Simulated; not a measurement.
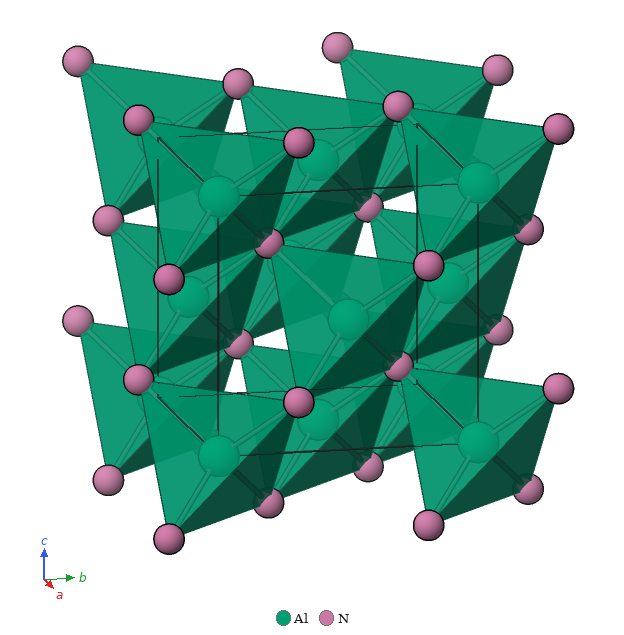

The figure gives a polyhedral picture of the atoms, viewed slightly off an axis. One conventional unit cell is framed, with atoms on its boundary repeated. Some atoms of the next cells are drawn as well.

AlN, zinc blende (sphalerite type), space group F-43m (No. 216), a = 4.370 Å, b = 4.370 Å, c = 4.370 Å, α = 90.00°, β = 90.00°, γ = 90.00°. The structure comes from a structure listed in the Materials Project. Earlier steps of the study may have refined or changed the cell and positions. The program was used for an electronic-structure calculation on it.

This one geometry was computed with an electronic-structure code (DFT, plane waves, PAW) at three levels of theory: PBE, r2SCAN and HSE06. It was relaxed beforehand with r2SCAN.

Which level gives the highest pressure at this volume, and what does that say about its equilibrium volume?

Answer. Highest: PBE (4.6 GPa), which points to the largest equilibrium volume. Lowest, with the smallest volume: HSE06 (-0.6 GPa). Levels within 0.5 GPa of each other can't be told apart.

How does the band gap change with the level of theory?

Answer. PBE: a gap of 3.33 eV, indirect; r2SCAN: a gap of 3.94 eV, indirect; HSE06: a gap of 4.55 eV, indirect.

Collect the results in a table.

Answer.
| level | cutoff (eV) | k-mesh of the run's cell | gap (eV) | pressure (GPa) |
| --- | --- | --- | --- | --- |
| PBE | 420 | 10×10×10 | 3.33 | 4.6 |
| r2SCAN | 500 | 10×10×10 | 3.94 | 0.0 |
| HSE06 | 420 | 4×4×4 | 4.55 | -0.6 |

Gaps are taken on the k-mesh, the band path or extra points of each run.

Wall-clock times with 2 atoms in the input: PBE single point, 0.36 s on 4 threads of Intel Xeon 6975P-C (Granite Rapids); r2SCAN single point, 0.79 s on 4 threads of Intel Xeon 6975P-C (Granite Rapids); HSE06 single point, 1.8 s on 4 threads of Arm Neoverse V1. The times give a sense of scale, and aren't a controlled comparison. The hosts were shared, so the times are rough. The program was a development build.
